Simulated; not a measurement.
Run report: KCl, geometry relaxation (part 1 of 2)

KCl (slab, 24 atoms in the cell), computed with DFT PBE, scalar-relativistic, plane waves, PAW, no spin polarisation.

The structure derives from an entry of the Crystallography Open Database. The input holds or restrains some coordinates. It belongs to a series of runs on one base structure; here: clean slab, lower planes held. Figures and captions count atoms from 1; the log counts them from 0 in places.

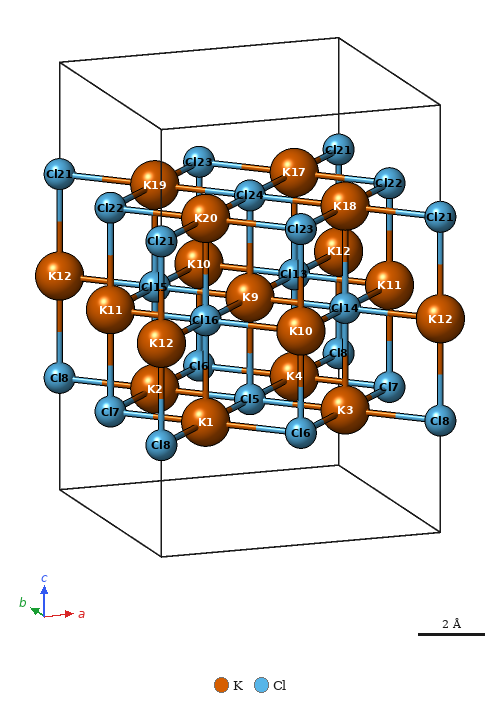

Fig. 1: The structure as given in the input (ball-and-stick view of the cell of the calculation, with the vacuum cut short, seen slightly off an axis; atoms are numbered from 1 in the order of the input). An atom can appear more than once, as a periodic image. Near neighbours in the periodic cell (some may lie outside the picture): K has 5 Cl at 3.19 Å; Cl has 5 K at 3.19 Å; K has 6 Cl at 3.19 Å; Cl has 6 K at 3.19 Å.

**The input**
```yaml
crystal:
  lattice:
    - [9.0220712572, 0.0, 0.0]
    - [0.0, 9.0220712572, 0.0]
    - [0.0, 0.0, 22.3795677663]
  atoms:
    - { symbol: K, position: [0.25, 0.25, 0.3574689236] }
    - { symbol: K, position: [0.25, 0.75, 0.3574689236] }
    - { symbol: K, position: [0.75, 0.25, 0.3574689236] }
    - { symbol: K, position: [0.75, 0.75, 0.3574689236] }
    - { symbol: Cl, position: [0.5, 0.5, 0.3574689236] }
    - { symbol: Cl, position: [0.5, 0.0, 0.3574689236] }
    - { symbol: Cl, position: [0.0, 0.5, 0.3574689236] }
    - { symbol: Cl, position: [0.0, 0.0, 0.3574689236] }
    - { symbol: K, position: [0.5, 0.5, 0.5] }
    - { symbol: K, position: [0.5, 0.0, 0.5] }
    - { symbol: K, position: [0.0, 0.5, 0.5] }
    - { symbol: K, position: [0.0, 0.0, 0.5] }
    - { symbol: Cl, position: [0.75, 0.75, 0.5] }
    - { symbol: Cl, position: [0.75, 0.25, 0.5] }
    - { symbol: Cl, position: [0.25, 0.75, 0.5] }
    - { symbol: Cl, position: [0.25, 0.25, 0.5] }
    - { symbol: K, position: [0.75, 0.75, 0.6425310764] }
    - { symbol: K, position: [0.75, 0.25, 0.6425310764] }
    - { symbol: K, position: [0.25, 0.75, 0.6425310764] }
    - { symbol: K, position: [0.25, 0.25, 0.6425310764] }
    - { symbol: Cl, position: [0.0, 0.0, 0.6425310764] }
    - { symbol: Cl, position: [0.0, 0.5, 0.6425310764] }
    - { symbol: Cl, position: [0.5, 0.0, 0.6425310764] }
    - { symbol: Cl, position: [0.5, 0.5, 0.6425310764] }
basis:
  ecutwfc: 420
kpoints:
  mp_grid: { grid: [2, 2, 1] }
hamiltonian:
  xc: pbe
scf:
  occupations: { method: gaussian, width: 0.05 }
output:
  forces: true
  eigenvalues: true
  write_density: true
  write_potential: true
  elf: true
  volumetric_format: npy
relax:
  adjacent_minimum: "off"
  f_tol: 0.03
  max_steps: 70
  constraints: [{ sites: [0, 1, 2, 3, 4, 5, 6, 7] }]
efield:
  axis: 3
  dipole_correction: true
  ramp_width: 0.04
```

Launch command:
```bash
dft run input.yaml --threads 4 --pin off --max-ram 12288MiB --backend cpu --events-out ev --progress --plain --runs-dir out
```

**What the program printed**
```
Engine: dft, x86_64-unknown-linux-gnu
Pseudopotentials: kind: paw
Pseudopotential: K, paw, valence charge 9, recommended cutoff 420 eV (normal), K.paw
Pseudopotential: Cl, paw, valence charge 7, recommended cutoff 420 eV (normal), Cl.paw
Functional definition: PBE
  parameter kappa = 0.804
  parameter beta = 0.06672455060314922
  exchange = pbe_x(kappa = kappa, mu = beta*pi^2/3)
  correlation = pbe_c(beta = beta)
Crystal: 24 atoms, lattice volume = 1821.647 Å³
Basis set: ecut = 420 eV, 35543 PW (Γ), exchange–correlation on 128×128×300 points (8 copies of the dense FFT grid, shifted against one another)
Bands: 120, of which v1, the nominal top of the filled ones, is band 96 counted from 1 (95 counted from 0)
Symmetry: 32 space group operations
k-points: 3 of 4
Non-local potential: K, projectors of the file, l = 0: 3, l = 1: 2, l = 2: 2
Non-local potential: Cl, projectors of the file, l = 0: 2, l = 1: 2, l = 2: 2
PAW form: soft (Blöchl's): semilocal exchange-correlation on the pseudo side does not see the compensation charge
PAW one-centre angular grid: K, 110 points (default); XC on 64 Gauss nodes
PAW one-centre angular grid: Cl, 110 points (default); XC on 64 Gauss nodes
Initial density: superposition of atomic densities (neutral atoms: chi_scale 0, normalization atom), corrected by the library's trained network
Initial wavefunctions: pseudopotential atomic-orbital guess
Functional: x = pbe(κ = 0.804, μ = 0.2195149727645171), c = pbe(β = 0.06672455060314922)
SCF iter   1: F=—  HF=-31453.480930 eV  |F-HF|=—  |Δ(HF+E_count)|=         —  Δρ=3.60e-4  dr2=4.52e-3  ethr=1.77e-3  p=0.000 e·Å  D=2.54e-14 V/Å  ΔV_dip=-0.00 eV  dr2_dipole=3.64e-9  V_vac-E_F(+/−)=3.61/3.61 eV  ⟨swp⟩=11.7  Hψ=1620  notcnv=0  defer=6
efield: sawtooth ramp at fractional position 0.9800 (placed from the atoms, in the widest stretch of the axis that holds none; the zero of the levels goes with the place), width 0.0400; the density the first Hamiltonian is built on has a dipole p = 0.000 e·Å; the dipole correction subtracts the counter field D = 2.54e-14 V/Å, which shifts the + side's vacuum level by -0.00 eV against the − side's; the planar-averaged density in the ramp window peaks in size at 4.3e-6 e/Å³
preconditioner: auto → Resta (q_TF=auto, 1.875 Å⁻¹)  ε∞=1.7  [insulator: Δε(μ)=4.849 eV  Ē_g=13.520 eV  σ=0.050 eV  W_gap=1.00  n_scr=200 (ndim 8)  ℏωp=11.3 eV  f_vac=0.561  D(μ)=0.00/eV (n_scr^D=0)  ε∞_Penn≈1.7  vacuum switching on, ρ_ref=1.3e-2 e/Å³]
SCF iter   2: F=—  HF=-31453.485190 eV  |F-HF|=—  |Δ(HF+E_count)|=   4.26e-3  Δρ=1.36e-4  dr2=4.52e-4  ethr=2.35e-6  p=-0.000 e·Å  D=-8.44e-6 V/Å  ΔV_dip=0.00 eV  dr2_dipole=3.62e-9  V_vac-E_F(+/−)=3.65/3.65 eV  ⟨swp⟩=2.7  Hψ=727  notcnv=0  defer=47
SCF iter   3: F=—  HF=-31453.486092 eV  |F-HF|=—  |Δ(HF+E_count)|=   9.01e-4  Δρ=5.50e-5  dr2=5.22e-5  ethr=2.35e-7  p=0.000 e·Å  D=4.26e-6 V/Å  ΔV_dip=-0.00 eV  dr2_dipole=9.11e-10  V_vac-E_F(+/−)=3.66/3.66 eV  ⟨swp⟩=2.0  Hψ=582  notcnv=0  defer=47
SCF iter   4: F=—  HF=-31453.486281 eV  |F-HF|=—  |Δ(HF+E_count)|=   1.90e-4  Δρ=1.85e-5  dr2=6.29e-6  ethr=1.17e-8  p=-0.000 e·Å  D=-7.73e-7 V/Å  ΔV_dip=0.00 eV  dr2_dipole=3.57e-11  V_vac-E_F(+/−)=3.66/3.66 eV  ⟨swp⟩=24.3  Hψ=3551  notcnv=0
iter 5 did not close the SCF: its close was put off for the readings that it lacked (scf_convergence_deferred on its scf_iter line)
SCF iter   5: F=-31453.486317 eV  HF=-31453.486316 eV  |F-HF|=4.56e-7  |Δ(HF+E_count)|=   3.49e-5  Δρ=2.82e-6  dr2=9.83e-8  ethr=3.28e-9  p=0.000 e·Å  D=2.73e-7 V/Å  ΔV_dip=-0.00 eV  dr2_dipole=3.55e-12  V_vac-E_F(+/−)=3.66/3.66 eV  ⟨swp⟩=2.0  Hψ=423  notcnv=0
SCF iter   6: F=-31453.486317 eV  HF=-31453.486317 eV  |F-HF|=7.08e-8  |Δ(HF+E_count)|=   4.08e-7  Δρ=7.87e-7  dr2=1.34e-8  ethr=5.12e-11  p=-0.000 e·Å  D=-1.92e-7 V/Å  ΔV_dip=0.00 eV  dr2_dipole=1.92e-12  V_vac-E_F(+/−)=3.66/3.66 eV  ⟨swp⟩=12.0  Hψ=2565  notcnv=0
SCF 1 converged in 6 iterations: F = -31453.486317 eV  dr2 = 1.34e-8
  greatest PAW one-centre occupation: 0.987 electrons in one spin orbital (limit 2), on the K atom at site 11 (counted from 0), in its partial waves of l = 0
relax step   1: F+E_penalty+E_count = -31453.48631670 eV  Δ(F+E_penalty+E_count) = +0.000e0 eV  max|allowed force component| = 7.079e-2 eV/Å  Δτ_max = 0.0000 Å  (6 SCF iters, dr2 threshold 2.25e-5 eV, accepted)
Initial density: handed on by an earlier stage of this run
Initial wavefunctions: those handed on with the density
iter 1 solved again at ethr=2.45e-6 eV; its pass at ethr=3.10e-3 eV (dr2=4.71e-3 eV) is discarded
SCF iter   1: F=—  HF=-31453.491387 eV  |F-HF|=—  |Δ(HF+E_count)|=         —  Δρ=2.14e-4  dr2=4.37e-3  ethr=2.45e-6  p=-0.000 e·Å  D=-2.09e-7 V/Å  ΔV_dip=0.00 eV  dr2_dipole=4.22e-4  V_vac-E_F(+/−)=3.65/3.65 eV  ⟨swp⟩=2.0  Hψ=1012  notcnv=0  defer=53
efield: sawtooth ramp at fractional position 0.9800 (handed on by an earlier solve), width 0.0400; the density the first Hamiltonian is built on has a dipole p = -0.000 e·Å; the dipole correction subtracts the counter field D = -2.09e-7 V/Å, which shifts the + side's vacuum level by +0.00 eV against the − side's; the planar-averaged density in the ramp window peaks in size at 1.0e-7 e/Å³
preconditioner: auto → Resta (q_TF=auto, 1.875 Å⁻¹)  ε∞=1.7  [insulator: Δε(μ)=4.893 eV  Ē_g=13.555 eV  σ=0.050 eV  W_gap=1.00  n_scr=200 (ndim 8)  ℏωp=11.3 eV  f_vac=0.562  D(μ)=0.00/eV (n_scr^D=0)  ε∞_Penn≈1.7  vacuum switching on, ρ_ref=1.3e-2 e/Å³]
SCF iter   2: F=—  HF=-31453.491745 eV  |F-HF|=—  |Δ(HF+E_count)|=   3.58e-4  Δρ=1.41e-4  dr2=7.43e-4  ethr=2.28e-6  p=-0.035 e·Å  D=-3.49e-3 V/Å  ΔV_dip=0.08 eV  dr2_dipole=5.32e-5  V_vac-E_F(+/−)=3.73/3.65 eV  ⟨swp⟩=2.3  Hψ=519  notcnv=0  defer=53
SCF iter   3: F=—  HF=-31453.492357 eV  |F-HF|=—  |Δ(HF+E_count)|=   6.13e-4  Δρ=4.66e-5  dr2=7.84e-5  ethr=3.87e-7  p=-0.055 e·Å  D=-5.49e-3 V/Å  ΔV_dip=0.12 eV  dr2_dipole=5.01e-6  V_vac-E_F(+/−)=3.77/3.65 eV  ⟨swp⟩=2.0  Hψ=550  notcnv=0  defer=53
SCF iter   4: F=—  HF=-31453.493209 eV  |F-HF|=—  |Δ(HF+E_count)|=   8.52e-4  Δρ=1.36e-5  dr2=3.11e-6  ethr=4.09e-8  p=-0.062 e·Å  D=-6.20e-3 V/Å  ΔV_dip=0.14 eV  dr2_dipole=4.38e-9  V_vac-E_F(+/−)=3.79/3.65 eV  ⟨swp⟩=2.0  Hψ=581  notcnv=0  defer=55
SCF iter   5: F=—  HF=-31453.493210 eV  |F-HF|=—  |Δ(HF+E_count)|=   1.11e-6  Δρ=2.62e-6  dr2=1.62e-7  ethr=1.62e-9  p=-0.063 e·Å  D=-6.21e-3 V/Å  ΔV_dip=0.14 eV  dr2_dipole=4.72e-9  V_vac-E_F(+/−)=3.79/3.65 eV  ⟨swp⟩=2.3  Hψ=469  notcnv=0  defer=55
SCF iter   6: F=-31453.493210 eV  HF=-31453.493210 eV  |F-HF|=1.10e-9  |Δ(HF+E_count)|=   2.54e-9  Δρ=6.47e-7  dr2=7.99e-9  ethr=5.21e-11  p=-0.062 e·Å  D=-6.20e-3 V/Å  ΔV_dip=0.14 eV  dr2_dipole=2.60e-10  V_vac-E_F(+/−)=3.79/3.65 eV  ⟨swp⟩=21.0  Hψ=2818  notcnv=0
SCF 2 converged in 6 iterations: F = -31453.493210 eV  dr2 = 7.99e-9
relax step   2: F+E_penalty+E_count = -31453.49320988 eV  Δ(F+E_penalty+E_count) = -6.893e-3 eV  max|allowed force component| = 9.937e-3 eV/Å  Δτ_max = 0.0426 Å  (6 SCF iters, accepted)
```

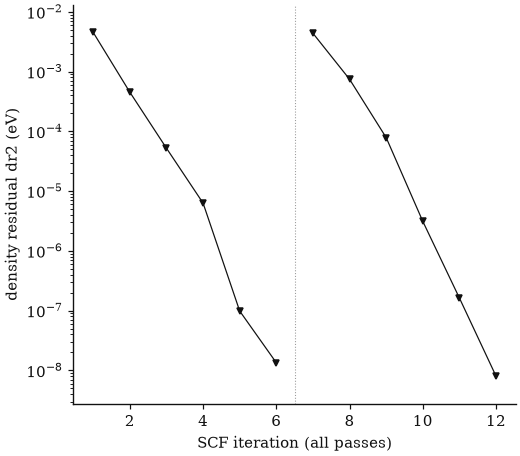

Fig. 2: Convergence of the self-consistent field: density residual dr2 against the SCF iteration. The dotted lines part the SCF passes of the relaxation: geometry steps, rejected trials and re-solves on a re-selected basis. The passes take 6 and 6 iterations.

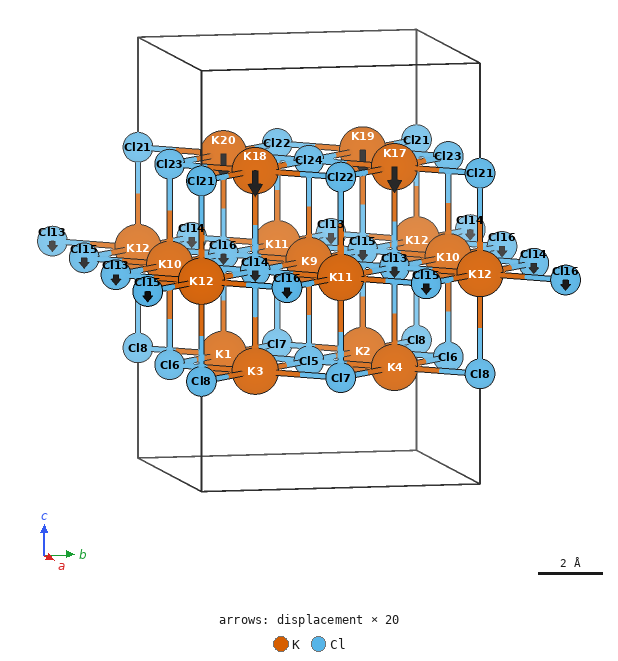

Fig. 3: The starting structure with the displacements as black arrows, magnified 20 times (ball-and-stick view of the cell of the calculation, with the vacuum cut short, with bonded neighbours outside it, seen slightly off an axis). The largest moves, 0.043 Å, are those of K17, K18, K19 and K20. Largest moves by element: K 0.043 Å, Cl 0.018 Å. The cell doesn't change. Among the contacts that change: Cl13–K17 3.190 → 3.165 Å, K1–Cl16 3.190 → 3.172 Å, K10–Cl23 3.190 → 3.197 Å. The energy falls by 0.3 meV per atom in 1 geometry step. Largest force component left free by the constraints: 0.071 eV/Å at the start, 0.0099 eV/Å at the end. (Atoms are counted from 1 in the order of the input.)

```
WARN: The output density's exchange-correlation potential varies sharply where the density is thin. Do not read a vacuum level from v_tot or v_xc, or from such a field of the output density. On a cell that repeats whose density bears no net charge and no dipole along the vacuum's axis use v_es (v_loc + v_h of the components); under efield.dipole_correction with no amplitude use v_es + v_field, which holds any external_charges[].barrier, or the levels of the report's work_function block, which leave it out; under a non-zero efield.amplitude the vacuum is tilted and has no level; on a cell that repeats and bears such a dipole with no correction it is tilted too, and efield.dipole_correction with no amplitude gives each side of its ramp a level where efield: is served; in a cell that repeats whose density bears a net charge (total_charge, or a fill off its count) it is curved and has none; of a slab under crystal.periodic whose density bears no net charge use v_es, which has a level on each side, short of where the two are joined; of another it falls or rises all the way out and has none; of a slab beside external_charges read slab_vacuum_level instead, which it has where they leave it neutral. The grid or the basis barely resolves most such structure, and the values can differ between equally converged runs; as a rule a tighter scf.convergence.dr2_threshold does not remove it. Where the density itself ripples (under the LDA too) a higher basis.ecutwfc lessens it. The files hold the spikes' plane waves up to the density's cutoff. Files: v_tot_of_output_density and the like, and their columns of v_z.tsv (output.write_potential); v_xc_of_output_density and the like, and their columns of v_comp_z.tsv (output.write_potential_components). Measured: with its Gaussian average of σ = 0.25 Å subtracted twice, the exchange-correlation potential is over 0.1 eV at 16 of the grid points where the equally averaged density (valence and model cores) is under 1e-3 e/Å³, and 0.102 eV at the most among them, at an averaged density of 1.0e-3 e/Å³. The input density's (outcome.potential() and, of a run that writes arrays, v_tot and v_xc) is over 0.1 eV, so measured, at 16 points of its own thin density, 0.100 eV at the most. See output.write_potential in the manual, Limitations
SCF converged after 6 iterations
Free energy (F): -31453.493210 eV
Harris-Foulkes:  -31453.493210 eV  (|F-HF|=1.10e-9)
Internal energy: -31453.493210 eV  (E = F + TS)
E sigma→0 (E₀):  -31453.493210 eV
Fermi energy:    -0.799759 eV
Dipole field:    D = -0.006210 V/Å  (p = -0.062512 e·Å, saw-weighted, corrected)
Work function:   Φ+ = 3.7875 eV   Φ− = 3.6485 eV
Levels:          The Fermi level and band energies are counted from a zero that moves with the ramp; work functions are not
--- Per-component energies (eV) ---
  E_band       = -2387.165295
  E_kinetic    = 4984.904131
  E_local      = -63888.136473  (includes V_loc(G=0)·N_el)
  E_nonlocal   = 491.742846
  E_hartree    = 29892.262697
  E_xc         = -2914.741417
  E_vxc        = -3451.687289  (∫ρ·V_xc dr)
  E_paw        = -17293.493644  (= ΣΔE_a)
  E_vpaw       = -308.505031  (= ΣTr[D̂ρ^β])
  E_aug_tail   = 0.001030  (compensation charges beyond the density's cutoff)
  E_efield     = 0.000194  (sawtooth field / dipole correction)
  E_vefield    = -0.010471  (∫n·V_field dr)
  E_ewald      = 17273.967428
  E_smearing   = -0.000000  (= −TS)
  E_closure    = -0.000000  (closes the sum)
  Σ components = -31453.493210   (vs F -31453.493210, Δ=0.00e0)
--- Forces (eV/Å), atoms counted from 1 ---
  atom   1  K     -0.00000000    -0.00000000     0.05627602
  atom   2  K     -0.00000000     0.00000000     0.05627602
  atom   3  K     -0.00000000     0.00000000     0.05627602
  atom   4  K     -0.00000000     0.00000000     0.05627602
  atom   5  Cl     0.00000000     0.00000000    -0.03840834
  atom   6  Cl    -0.00000000    -0.00000000    -0.03840834
  atom   7  Cl    -0.00000000     0.00000000    -0.03840834
  atom   8  Cl     0.00000000     0.00000000    -0.03840834
  atom   9  K      0.00000000    -0.00000000    -0.00867827
  atom  10  K      0.00000000     0.00000000    -0.00867827
  atom  11  K     -0.00000000     0.00000000    -0.00867827
  atom  12  K      0.00000000     0.00000000    -0.00867827
  atom  13  Cl    -0.00000000     0.00000000     0.00768699
  atom  14  Cl     0.00000000     0.00000000     0.00768699
  atom  15  Cl     0.00000000     0.00000000     0.00768699
  atom  16  Cl     0.00000000    -0.00000000     0.00768699
  atom  17  K     -0.00000000    -0.00000000    -0.00692449
  atom  18  K     -0.00000000    -0.00000000    -0.00692449
  atom  19  K      0.00000000     0.00000000    -0.00692449
  atom  20  K      0.00000000     0.00000000    -0.00692449
  atom  21  Cl     0.00000000     0.00000000    -0.00993747
  atom  22  Cl     0.00000000    -0.00000000    -0.00993747
  atom  23  Cl     0.00000000    -0.00000000    -0.00993747
  atom  24  Cl     0.00000000    -0.00000000    -0.00993747
  max |Σ_I F_I| component: 5.77e-5 eV/Å
--- Band table (eV) ---
```

Run time: the PBE relaxation behind this (24 atoms in its input) took 9 s of wall time on 4 threads of AMD EPYC 9R45 (Zen 5), with a peak memory of 3.2 GiB. The host was shared with other jobs. The program was a development build.
